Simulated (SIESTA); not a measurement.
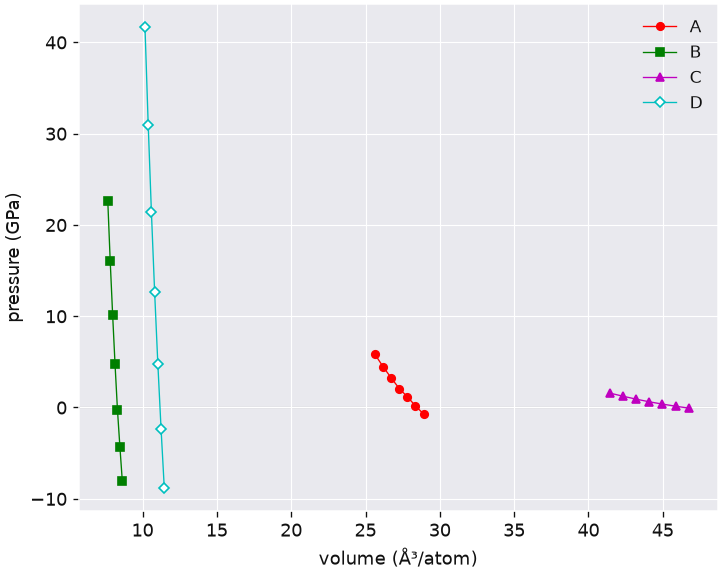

Plotted: pressure against volume, with one curve for each compound, for HRh, KI, SnSe and TaN (all in space group Fm-3m (No. 225)). The labels are replaced by letters.

Computed with SIESTA 5.4.2: DFT in numerical atomic orbitals with pseudopotentials, no spin polarisation; energies at scaled volumes of the given cell, shape and fractions fixed, counted from the fit's minimum, third-order Birch-Murnaghan fit. Level: PBE.

- occupations: Fermi–Dirac
- smearing width: 0.05 eV
- potentials: PseudoDojo 0.4 standard, converted to PSML

### Which letter stands for which compound?

A: SnSe; B: HRh; C: KI; D: TaN.

Limits of the calculation: basis without polarisation orbitals (TaN); mulliken charges of long orbitals (HRh, KI, TaN); short basis over semicore shells (TaN).

Timing: 4 timed runs behind this (PBE equation of state; inputs of 2 atoms) took 1.7 to 5.6 min of wall time each, on one thread of Arm Neoverse V1 or Arm Neoverse V2. The hosts were shared with other jobs, which can slow a run.
